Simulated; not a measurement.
**Band-structure calculation, with input and output: Nb3Sn (part 2 of 2)**

Nb3Sn (8 atoms in the cell); DFT PBE, spin-orbit coupling, plane waves, PAW; cutoff 420 eV, 8×8×8 k-mesh, Gaussian smearing of 0.1 eV. The structure derives from an entry of the Crystallography Open Database.

Geometry of the input (Å; fractional positions):
```
5.3191  0.0000  0.0000
0.0000  5.3191  0.0000
0.0000  0.0000  5.3191
Nb 0.2500  0.0000  0.5000
Nb 0.5000  0.7500  0.0000
Nb 0.7500  0.0000  0.5000
Nb 0.5000  0.2500  0.0000
Nb 0.0000  0.5000  0.7500
Nb 0.0000  0.5000  0.2500
Sn 0.0000  0.0000  0.0000
Sn 0.5000  0.5000  0.5000
```

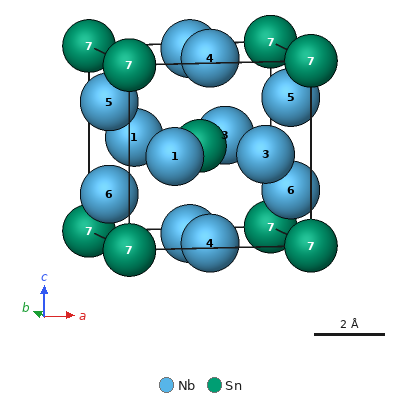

Fig. 1: The structure as given in the input (spheres-only view of the cell of the calculation, seen slightly off an axis; atoms are numbered from 1 in the order of the input).

### Output, continued
```
  k-point 1: bands = ["-37.6941", "-37.6941", "-37.6336", "-37.6336", "-37.6259", "-37.6259", "-37.4327", "-37.4327", "-37.4239", "-37.4239", "-37.4239", "-37.4239", "-15.4112", "-15.4112", "-15.3982", "-15.3982", "-15.3557", "-15.3557", "-15.0519", "-15.0519", "-15.0420", "-15.0420", "-14.8283", "-14.8283", "-13.4527", "-13.4527", "-13.4457", "-13.4457", "-13.4183", "-13.4183", "-13.2561", "-13.2561", "-13.0104", "-13.0104", "-12.9867", "-12.9867", "-12.8768", "-12.8768", "-12.8765", "-12.8765", "-12.8016", "-12.8016", "-12.4663", "-12.4663", "-12.4132", "-12.4132", "-12.4127", "-12.4127", "-4.5109", "-4.5109", "-4.5097", "-4.5097", "-4.5059", "-4.5059", "-4.5047", "-4.5047", "-3.4872", "-3.4872", "-3.4860", "-3.4860", "-3.4819", "-3.4819", "-3.4809", "-3.4809", "-3.4677", "-3.4677", "-3.4619", "-3.4619", "7.7775", "7.7775", "9.1720", "9.1720", "13.2718", "13.2718", "13.3467", "13.3467", "13.4139", "13.4139", "13.4322", "13.4322", "13.6973", "13.6973", "13.8166", "13.8166", "14.0234", "14.0234", "14.3719", "14.3719", "14.7247", "14.7247", "14.9857", "14.9857", "15.0342", "15.0342", "15.0437", "15.0437", "15.5834", "15.5834", "16.3265", "16.3265", "16.3654", "16.3654", "16.3771", "16.3771", "16.8487", "16.8487", "16.8531", "16.8531", "19.0610", "19.0610", "19.1417", "19.1417", "19.1639", "19.1639", "19.4655", "19.4655", "20.0310", "20.0310", "20.0870", "20.0870", "20.1853", "20.1853", "20.3968", "20.3968", "20.3976", "20.3976", "20.4607", "20.4607"]
  k-point 2: bands = ["-37.6833", "-37.6833", "-37.6391", "-37.6391", "-37.6074", "-37.6074", "-37.4575", "-37.4575", "-37.4239", "-37.4239", "-37.4239", "-37.4239", "-15.4085", "-15.4085", "-15.3911", "-15.3911", "-15.2957", "-15.2957", "-15.0645", "-15.0645", "-15.0234", "-15.0234", "-14.8541", "-14.8541", "-13.4497", "-13.4497", "-13.4412", "-13.4412", "-13.3614", "-13.3614", "-13.2232", "-13.2232", "-13.0525", "-13.0525", "-12.9683", "-12.9683", "-12.8780", "-12.8780", "-12.8667", "-12.8667", "-12.8132", "-12.8132", "-12.6125", "-12.6125", "-12.4150", "-12.4150", "-12.4136", "-12.4136", "-4.5124", "-4.5124", "-4.5085", "-4.5085", "-4.5082", "-4.5082", "-4.5046", "-4.5046", "-3.4883", "-3.4883", "-3.4847", "-3.4847", "-3.4837", "-3.4837", "-3.4805", "-3.4805", "-3.4684", "-3.4684", "-3.4639", "-3.4639", "8.0158", "8.0158", "9.0939", "9.0939", "12.8950", "12.8950", "13.1665", "13.1665", "13.4023", "13.4023", "13.4762", "13.4762", "13.8108", "13.8108", "13.9319", "13.9319", "14.2302", "14.2302", "14.7934", "14.7934", "14.9384", "14.9384", "15.0432", "15.0432", "15.0726", "15.0726", "15.0883", "15.0883", "15.7036", "15.7036", "16.2889", "16.2889", "16.3502", "16.3502", "16.3676", "16.3676", "16.8752", "16.8752", "16.8827", "16.8827", "18.5343", "18.5343", "19.0257", "19.0257", "19.0393", "19.0393", "19.7229", "19.7229", "19.7390", "19.7390", "19.8748", "19.8748", "20.0658", "20.0658", "20.1017", "20.1017", "20.1096", "20.1096", "20.3748", "20.3748"]
  k-point 34: bands = ["-37.5405", "-37.5405", "-37.5405", "-37.5405", "-37.5405", "-37.5405", "-37.5405", "-37.5405", "-37.5405", "-37.5405", "-37.5405", "-37.5405", "-15.1132", "-15.1132", "-15.1132", "-15.1132", "-15.1102", "-15.1102", "-15.1102", "-15.1102", "-15.1102", "-15.1102", "-15.1102", "-15.1102", "-13.1628", "-13.1628", "-13.1628", "-13.1628", "-13.0752", "-13.0752", "-13.0752", "-13.0752", "-13.0142", "-13.0142", "-13.0142", "-13.0142", "-13.0142", "-13.0142", "-13.0142", "-13.0142", "-12.8825", "-12.8825", "-12.8825", "-12.8825", "-12.8825", "-12.8825", "-12.8825", "-12.8825", "-4.5129", "-4.5129", "-4.5129", "-4.5129", "-4.5129", "-4.5129", "-4.5129", "-4.5129", "-3.4858", "-3.4858", "-3.4858", "-3.4858", "-3.4858", "-3.4858", "-3.4858", "-3.4858", "-3.4769", "-3.4769", "-3.4769", "-3.4769", "9.3425", "9.3425", "9.3425", "9.3425", "13.3442", "13.3442", "13.3442", "13.3442", "13.4776", "13.4776", "13.4776", "13.4776", "13.4776", "13.4776", "13.4776", "13.4776", "15.4996", "15.4996", "15.4996", "15.4996", "15.5202", "15.5202", "15.5202", "15.5202", "15.5202", "15.5202", "15.5202", "15.5202", "16.9065", "16.9065", "16.9065", "16.9065", "16.9065", "16.9065", "16.9065", "16.9065", "16.9466", "16.9466", "16.9466", "16.9466", "17.0034", "17.0034", "17.0034", "17.0034", "17.0034", "17.0034", "17.0034", "17.0034", "19.3117", "19.3117", "19.3117", "19.3117", "19.3117", "19.3117", "19.3117", "19.3117", "19.3206", "19.3206", "19.3206", "19.3206"]
--- Löwdin populations: 8 sites ---
  site symbol       q [e]
     0     Nb     12.9156
     1     Nb     12.9156
     2     Nb     12.9156
     3     Nb     12.9156
     4     Nb     12.9156
     5     Nb     12.9156
     6     Sn     14.0431
     7     Sn     14.0431
  spilling = 0.003965 (of n_electrons = 106.000000)
```

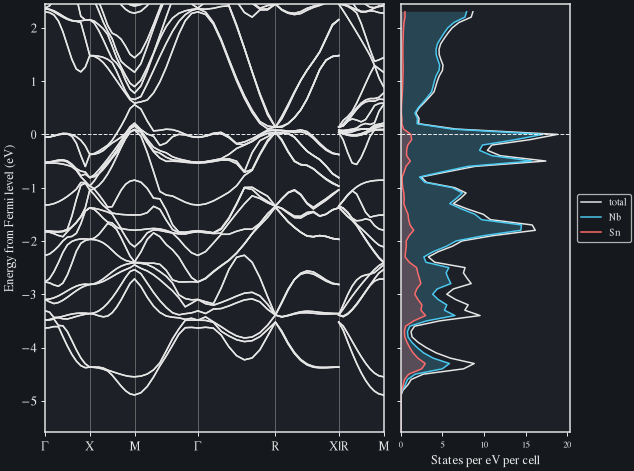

Fig. 2: Band structure along Γ–X–M–Γ–R–X|R–M and density of states (projected on Löwdin-orthogonalised atomic shells), with energies from the Fermi level. Bands cross the Fermi level: a metal at this level of theory.

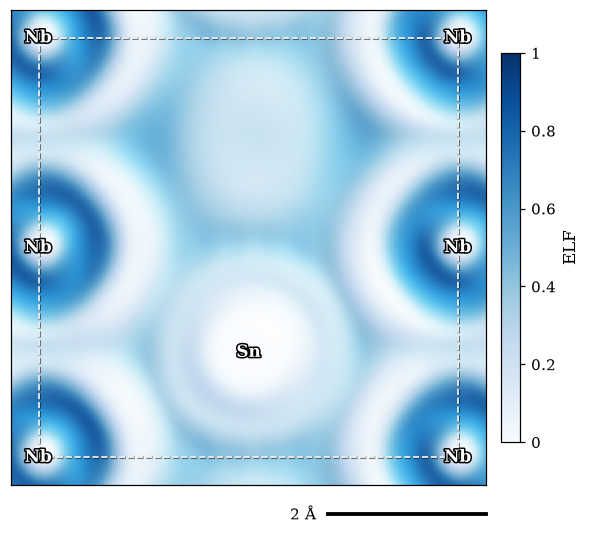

Fig. 3: ELF on the (001) plane of the conventional cell. Atoms in the plane: Nb and Sn. Nb–Nb (2.66 Å): the ELF is about 0.30 at the midpoint (no localised pair between them). Nb–Sn (2.97 Å): the ELF is about 0.30 at the midpoint; no shared electron pair. 5. The strong features right at Nb lie inside the PAW spheres (semicore, d or f shells) and say nothing about bonding. In a PAW calculation such maps are meaningful between the atoms, not at the nuclei.

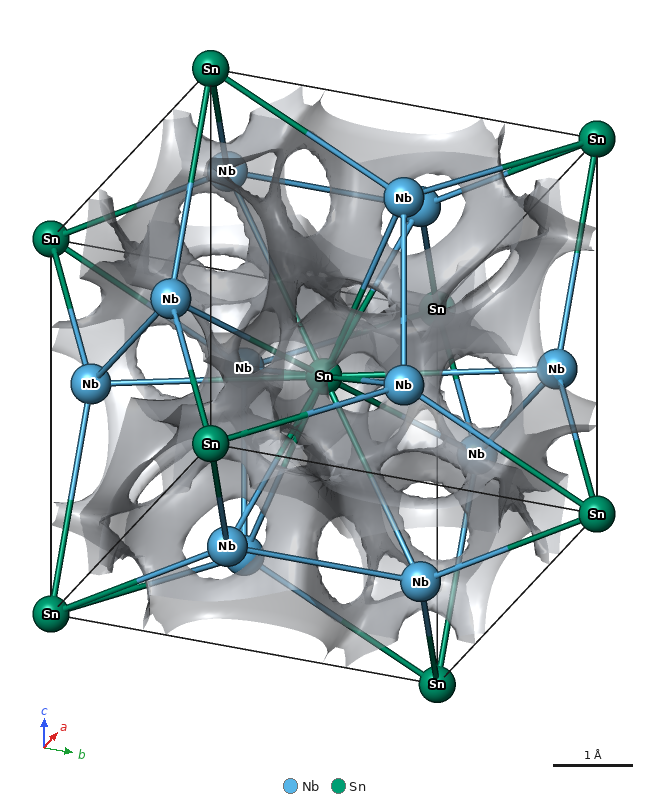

Fig. 4: Isosurface of the ELF at 0.4 (grey), seen at an oblique angle. Only the valence region is drawn (cores and ρ < 0.01 e/Å³ removed). Sticks mark near contacts. The outline is the cell set on symmetry axes. Values along some short contacts: Nb–Nb (2.66 Å): the ELF is about 0.30 at the midpoint; no shared electron pair. Nb–Sn (2.97 Å): the ELF is about 0.30 at the midpoint (no shared electron pair).

### Key numbers

```json
{"quantity": "outcome", "value": "converged"}
{"quantity": "space group (tolerance 0.01 Å)", "value": "Pm-3n (223)"}
{"quantity": "electrons treated", "value": "106"}
{"quantity": "free energy", "value": "−39373.8522 eV"}
{"quantity": "Fermi energy", "value": "16.867 eV"}
{"quantity": "gap on the k-point mesh", "value": "none (metallic)"}
{"quantity": "net moment of the cell", "value": "0.00 μB"}
{"quantity": "integrated absolute moment", "value": "0.00 μB"}
{"quantity": "pressure", "value": "−0.02 GPa"}
{"quantity": "largest force (length of the vector)", "value": "under 0.001 eV/Å"}
{"quantity": "hardware", "value": "2 threads of Arm Neoverse V1, 24 GiB of memory available, shared host"}
{"quantity": "wall time", "value": "4.5 min (CPU time 8.9 min)"}
{"quantity": "peak memory", "value": "2 GiB"}
```
